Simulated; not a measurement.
# Run report: ZrN, band-structure calculation (part 1 of 2)

System: ZrN (Fm-3m, 2 atoms in the cell).
Method: DFT, PBE, PAW with the program's default frozen-core files, scalar-relativistic, no spin polarisation.

The structure derives from an entry of the Crystallography Open Database. It belongs to a series of runs on one base structure; here: PAW files in place of LAPW.

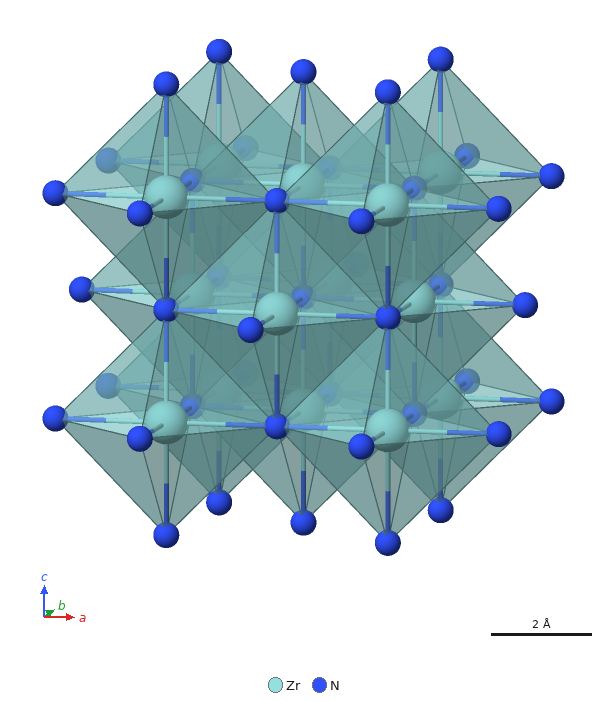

Figure 1. The structure (polyhedral view of the cell 4 times as large as that of the calculation, set on its symmetry axes, seen slightly off an axis; polyhedra are completed across the faces of the cell).

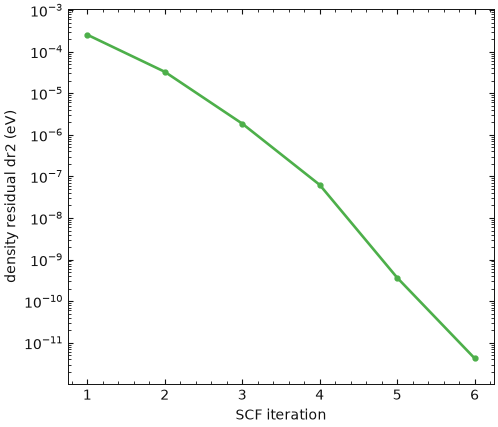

Figure 2. Convergence of the self-consistent field: density residual dr2 against the SCF iteration. The residual falls at every step.

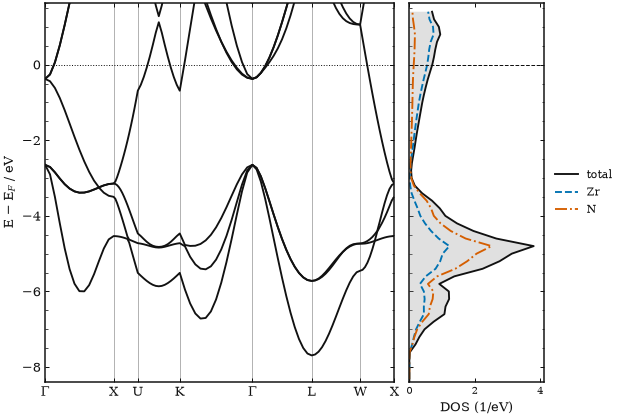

Figure 3. Band structure along Γ–X–U–K–Γ–L–W–X and density of states (projected on Löwdin-orthogonalised atomic shells), with energies from the Fermi level. Bands cross the Fermi level: a metal at this level of theory.

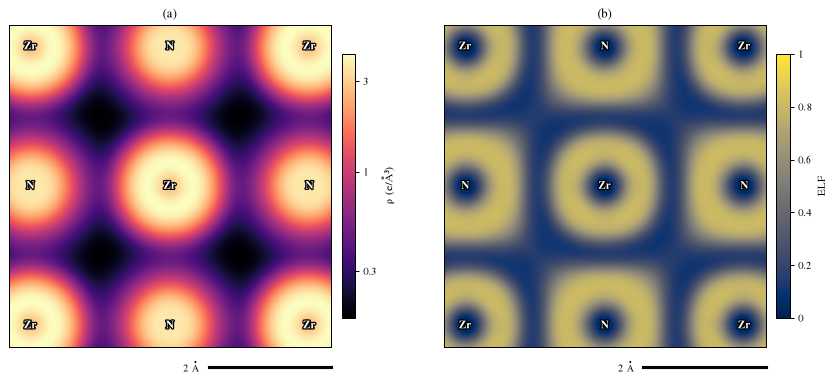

Figure 4. (a) valence electron density; (b) ELF on the (100) plane of the conventional cell. Zr–N (2.28 Å): ρ at the midpoint is about 0.46 e/Å³; the ELF peaks at about 0.80 in the valence shell of N, 0.7 Å from its nucleus, and drops to about 0.15 between the two atoms (a polar contact without a shared pair, in a metal). Away from the nuclei the density in this plane falls to 0.17 e/Å³ at its lowest. The strong features right at Zr lie inside the PAW spheres (semicore, d or f shells) and say nothing about bonding. In a PAW calculation such maps are meaningful between the atoms, not at the nuclei.

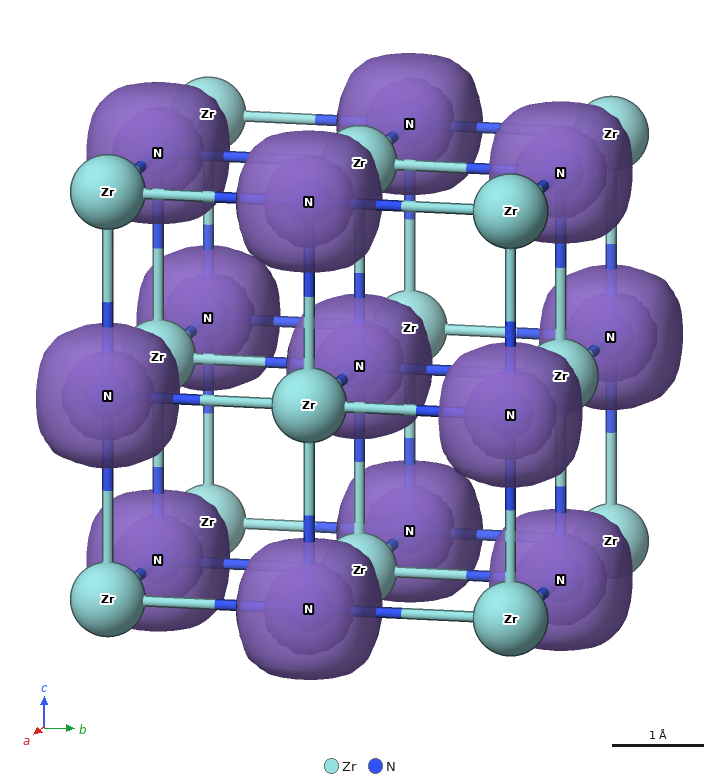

Figure 5. Isosurface of the electron localisation function at 0.75 (purple), seen slightly off an axis. Core shells and regions of very low density are left out. Sticks mark near contacts. The outline is the cell set on symmetry axes. Along the contacts the grid gives the following. Zr–N (2.28 Å): the ELF peaks at about 0.80 in the valence shell of N, 0.7 Å from its nucleus, and drops to about 0.15 between the two atoms (a polar contact without a shared pair, in a metal).

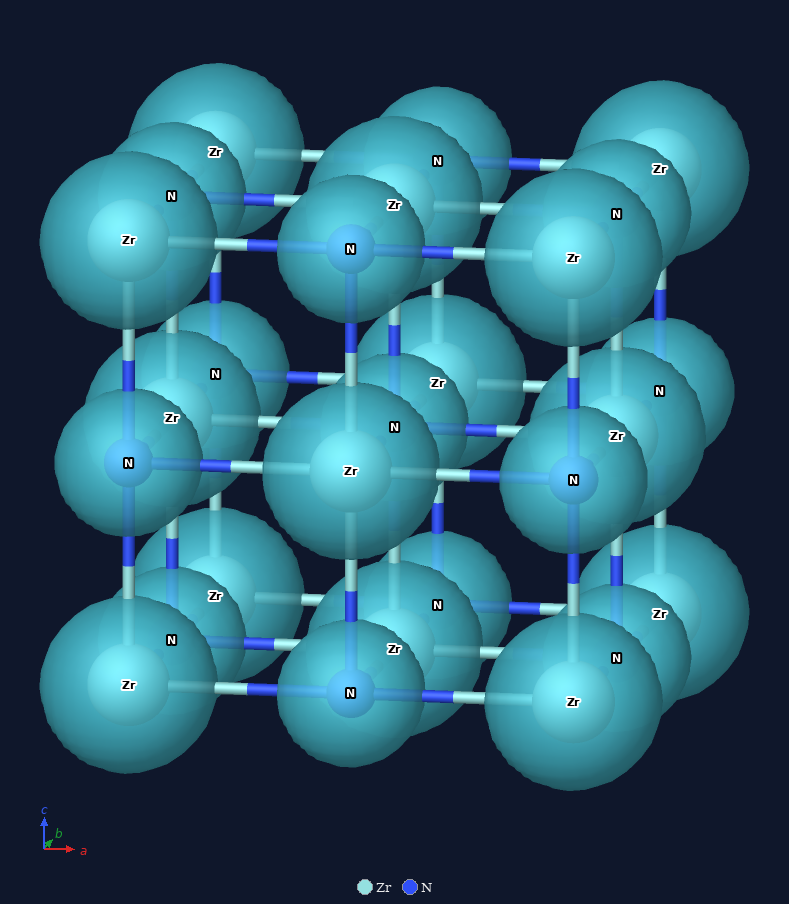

Figure 6. Isosurface of the valence charge density (pseudo) at 1 e/Å³ (cyan), seen slightly off an axis. Sticks mark near contacts. The outline is the cell set on symmetry axes. At this value the density breaks into separate islands; it holds about 60 % of the electrons treated as valence (semicore included). It is pinched off along the Zr–N (2.28 Å) contacts. On the grid the lowest density along these lines, outside the cores, is 0.46 e/Å³ (Zr–N, 2.28 Å).

The input that produced these results follows, with the program's output.

Input:
```yaml
crystal:
  lattice:
    - [0.0, 2.28423, 2.28423]
    - [2.28423, 0.0, 2.28423]
    - [2.28423, 2.28423, 0.0]
  atoms:
    - { symbol: Zr, position: [0.0, 0.0, 0.0] }
    - { symbol: "N", position: [0.5, 0.5, 0.5] }
kpoints:
  mp_grid: { grid: [9, 9, 9] }
  band_path:
    path:
      - [0.0, 0.0, 0.0]
      - [0.5, 0.0, 0.5]
      - [0.625, 0.25, 0.625]
      - [0.375, 0.375, 0.75]
      - [0.0, 0.0, 0.0]
      - [0.5, 0.5, 0.5]
      - [0.5, 0.25, 0.75]
      - [0.5, 0.0, 0.5]
    npoints: 14
scf:
  occupations: { method: fermi_dirac, width: 0.01 }
hamiltonian:
  xc: pbe
  pseudopotentials: { kind: paw }
output:
  forces: true
  stress: true
  eigenvalues: true
  efg: { contact_densities: true }
  populations: true
  bader: true
  dos: { projected: true, de: 0.2, e_range: [-14, 8] }
  write_density: true
  write_potential: true
  elf: true
  volumetric_format: npy
```

Launched with:
```bash
dft run input.yaml --threads 1 --pin off --max-ram 3072MiB --backend cpu --events-out ev --progress --plain --runs-dir out
```

What the program printed:
```
Zr: output.efg is read without spin–orbit coupling, which moves field gradients at and beside such atoms by some per cent and up to a factor of two; PAW files take it under magnetization.noncollinear and magnetization.spin_orbit
Engine: dft, aarch64-unknown-linux-gnu
Pseudopotentials: kind: paw
Pseudopotential: Zr, paw, valence charge 12, recommended cutoff 420 eV (normal), Zr.paw
Pseudopotential: N, paw, valence charge 5, recommended cutoff 420 eV (normal), N.paw
Functional definition: PBE
  parameter kappa = 0.804
  parameter beta = 0.06672455060314922
  exchange = pbe_x(kappa = kappa, mu = beta*pi^2/3)
  correlation = pbe_c(beta = beta)
Crystal: 2 atoms, lattice volume = 23.837 Å³
Basis set: ecut = 420 eV, 459 PW (Γ), exchange–correlation on 48×48×48 points (8 copies of the dense FFT grid, shifted against one another)
Bands: 13, of which v1, the nominal top of the filled ones, is band 9 counted from 1 (8 counted from 0)
Symmetry: 48 space group operations
Space group: Fm-3m (ITA 225), of the structure as read, at distance tolerance 2.9e-5 Å
k-points: 35 of 729
Non-local potential: Zr, projectors of the file, l = 0: 3, l = 1: 2, l = 2: 2, l = 3: 2
Non-local potential: N, projectors of the file, l = 0: 2, l = 1: 2, l = 2: 1
PAW form: soft (Blöchl's): semilocal exchange-correlation on the pseudo side does not see the compensation charge
PAW one-centre angular grid: Zr, 590 points (default); XC on 64 Gauss nodes
PAW one-centre angular grid: N, 110 points (default); XC on 64 Gauss nodes
Initial density: superposition of atomic densities (neutral atoms: chi_scale 0, normalization atom), corrected by the library's trained network
Initial wavefunctions: pseudopotential atomic-orbital guess
Functional: x = pbe(κ = 0.804, μ = 0.2195149727645171), c = pbe(β = 0.06672455060314922)
SCF iter   1: F=—  HF=-4571.308142 eV  |F-HF|=—  |Δ(HF+E_count)|=         —  Δρ=1.05e-3  dr2=2.55e-4  ethr=1.77e-3  ⟨swp⟩=5.7  Hψ=2318  notcnv=0
preconditioner: auto → none  [insulator: Δε(μ)=0.025 eV  Ē_g=18.949 eV  σ=0.010 eV  W_gap=0.52  n_scr=8 (ndim 8)  ℏωp=29.5 eV  f_vac=0.000  D(μ)=3.47/eV (n_scr^D=58)  ε∞_Penn≈3.4]
SCF iter   2: F=—  HF=-4571.307912 eV  |F-HF|=—  |Δ(HF+E_count)|=   2.30e-4  Δρ=4.34e-4  dr2=3.28e-5  ethr=1.50e-6  ⟨swp⟩=2.0  Hψ=1140  notcnv=0  defer=15
SCF iter   3: F=—  HF=-4571.307937 eV  |F-HF|=—  |Δ(HF+E_count)|=   2.55e-5  Δρ=1.06e-4  dr2=1.86e-6  ethr=1.93e-7  ⟨swp⟩=2.2  Hψ=659  notcnv=0  defer=15
iter 4 did not close the SCF: its close was put off for the readings that it lacked (scf_convergence_deferred on its scf_iter line)
SCF iter   4: F=-4571.307939 eV  HF=-4571.307939 eV  |F-HF|=2.93e-8  |Δ(HF+E_count)|=   1.43e-6  Δρ=2.11e-5  dr2=6.27e-8  ethr=1.10e-8  ⟨swp⟩=2.6  Hψ=734  notcnv=0  defer=15
iter 5 did not close the SCF: its close was put off for the readings that it lacked (scf_convergence_deferred on its scf_iter line)
SCF iter   5: F=-4571.307939 eV  HF=-4571.307939 eV  |F-HF|=1.31e-9  |Δ(HF+E_count)|=   4.83e-8  Δρ=2.67e-6  dr2=3.67e-10  ethr=3.69e-10  ⟨swp⟩=2.1  Hψ=708  notcnv=0  defer=15
SCF iter   6: F=-4571.307939 eV  HF=-4571.307939 eV  |F-HF|=9.09e-13  |Δ(HF+E_count)|=   1.46e-9  Δρ=2.62e-7  dr2=4.23e-12  ethr=2.16e-12  ⟨swp⟩=5.1  Hψ=2368  notcnv=0
SCF 1 converged in 6 iterations: F = -4571.307939 eV  dr2 = 4.23e-12
  greatest PAW one-centre occupation: 0.996 electrons in one spin orbital (limit 2), on the Zr atom at site 0 (counted from 0), in its partial waves of l = 0
NSCF: frozen V_eff on 99 k-points
SCF converged after 6 iterations
Free energy (F): -4571.307939 eV
Harris-Foulkes:  -4571.307939 eV  (|F-HF|=9.09e-13)
Internal energy: -4571.306948 eV  (E = F + TS)
E sigma→0 (E₀):  -4571.307443 eV
Entropy (-TS):   -0.000991 eV (-0.495 meV/atom)
Fermi energy:    17.858111 eV
--- Per-component energies (eV) ---
  E_band       = -22.565547
  E_kinetic    = 468.395813
  E_local      = -616.611380  (includes V_loc(G=0)·N_el)
  E_nonlocal   = 123.203459
  E_hartree    = 185.963346
  E_xc         = -224.540425
  E_vxc        = -271.114464  (∫ρ·V_xc dr)
  E_paw        = -3080.491011  (= ΣΔE_a)
  E_vpaw       = -98.365745  (= ΣTr[D̂ρ^β])
  E_aug_tail   = 0.000117  (compensation charges beyond the density's cutoff)
  E_ewald      = -1427.226868
  E_smearing   = -0.000991  (= −TS)
  E_closure    = -0.000000  (closes the sum)
  Σ components = -4571.307939   (vs F -4571.307939, Δ=0.00e0)
--- Forces (eV/Å), atoms counted from 1 ---
  atom   1  Zr    -0.00000000     0.00000000    -0.00000000
  atom   2  N      0.00000000    -0.00000000     0.00000000
  max |Σ_I F_I| component: 1.39e-29 eV/Å
```

Cost: the run behind this (2 atoms in its input) took 11 s of wall time on one thread of Arm Neoverse V2, with a peak memory of 0.33 GiB. The host was shared with other jobs. The program was a development build.
